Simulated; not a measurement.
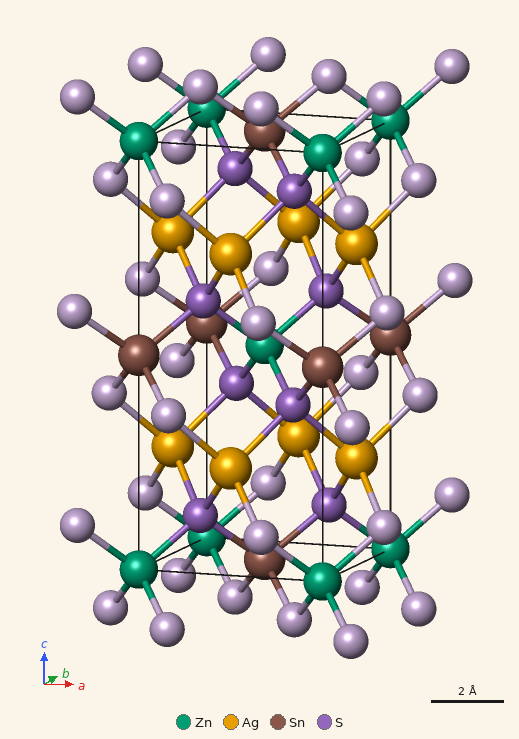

Ball-and-stick drawing of the structure, looking slightly off an axis. The edges of the conventional unit cell are marked. Atoms of adjacent cells appear where they bond to atoms in the box, in fainter colours.

ZnAg2SnS4, space group I-42m (No. 121), a = 5.484 Å, b = 5.484 Å, c = 12.188 Å, α = 90.00°, β = 90.00°, γ = 90.00°. The structure was taken from a structure listed in the Materials Project. Earlier steps of the study, as a rule a relaxation of our own, may have changed the cell and positions, so they can lie some per cent off the listed ones. It was run through an electronic-structure code as a DFT input.

This one geometry was computed with an electronic-structure code (DFT, plane waves, PAW) at five levels of theory: PBE, PBE with spin-orbit coupling, HSE06, PBE0 and r2SCAN. It was relaxed beforehand with r2SCAN.

Q: Which level gives the highest pressure at this volume, and what does that say about its equilibrium volume?

A: Highest: PBE (1.8 GPa) and PBE with spin-orbit coupling (1.8 GPa), which points to the largest equilibrium volume. Lowest, with the smallest volume: PBE0 (0.4 GPa) and r2SCAN (0.0 GPa). Levels within 0.5 GPa of each other can't be told apart.

Q: How does the band gap change with the level of theory?

A: PBE with spin-orbit coupling: a gap of 0.28 eV, direct; PBE: a gap of 0.30 eV, direct; r2SCAN: a gap of 0.67 eV, direct; HSE06: a gap of 1.34 eV, direct; PBE0: a gap of 1.99 eV, direct.

Q: Collect the results in a table.

A:
| level | cutoff (eV) | k-mesh of the run's cell | gap (eV) | pressure (GPa) |
| --- | --- | --- | --- | --- |
| PBE | 420 | 6×6×6 | 0.30 | 1.8 |
| PBE with spin-orbit coupling | 420 | 6×6×6 | 0.28 | 1.8 |
| HSE06 | 420 | 4×4×4 | 1.34 | 0.6 |
| PBE0 | 420 | 4×4×4 | 1.99 | 0.4 |
| r2SCAN | 500 | 6×6×6 | 0.67 | 0.0 |

Gaps are taken on the k-mesh, the band path or extra points of each run.

Time and hardware: 5 timed runs behind this (inputs of 8 atoms) took 21 s to 4 min of wall time each (median 1.7 min), on 4 threads of Arm Neoverse V1. Of these: PBE band structure, 21 s; r2SCAN single point, 22 s; HSE06 single point, 3.7 min; PBE0 single point, 4 min. Launch command: `dft run input.yaml --threads 4 --pin off --max-ram 5529MiB --backend cpu --events-out ev --progress --plain --runs-dir out`. Each time covers all that its run computed. The hosts were shared, so the times are rough. The program was a development build.
